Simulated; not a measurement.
System: CdI2-type HfTe2, space group P-3m1 (No. 164), 3 atoms in the cell.

```
Hf Te
1.0
     3.99240    0.00000    0.00000
    -1.99620    3.45752    0.00000
     0.00000    0.00000    7.03236
Hf Te
1 2
Direct
  0.00000 0.00000 0.00000
  0.66667 0.33333 0.75270
  0.33333 0.66667 0.24730
```

PBEsol, all-electron LAPW, no spin polarisation, no spin-orbit coupling, 8×8×4 k mesh, Fermi-Dirac smearing of 0.05 eV.

What will the band structure look like? The path is Γ–M–K–Γ–A–L–H–A.

A metal: bands cross the Fermi level along this path. The last band that the electron count would fill rises to 0.34 eV above the Fermi level at Γ, leaving holes there, and the next band dips to 0.08 eV below it at L, holding electrons: an overlap of 0.42 eV. At M the nearest levels lie 1.25 eV below and 0.11 eV above the Fermi level.

Spin-orbit coupling is left out, which matters for Hf and Te. The cell is a database's computed one. Bands are joined in order of energy, so crossings between the computed points show as kinks or gaps.

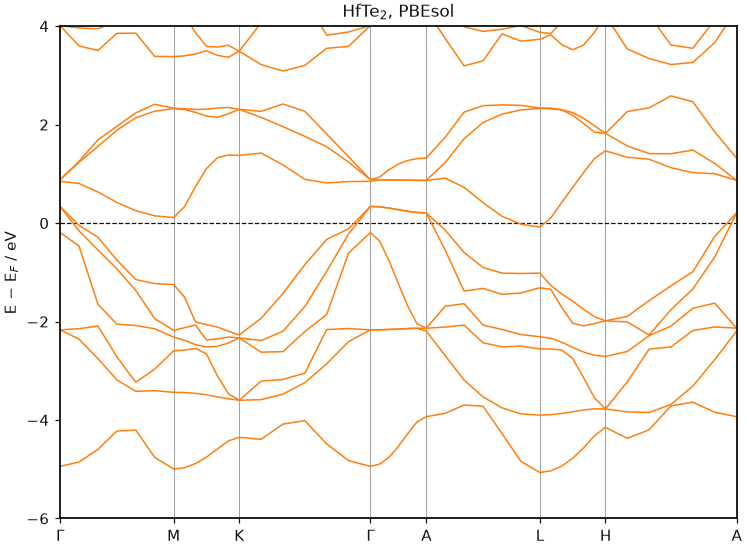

Band structure. Energies are counted from the Fermi level. The path runs straight from each named point to the next. The path has few k points, so lines between them are rough.

Time and hardware: the PBEsol band structure behind this (3 atoms in its input) took 16 s on 2 threads of AMD EPYC 7R43 (Zen 3), with a peak memory of 0.48 GiB. Command: `dft run input.yaml --threads 2 --pin off --max-ram 8192MiB --backend cpu --events-out ev --progress --plain --runs-dir out`. The host was shared, so the time is rough. The program was a development build.
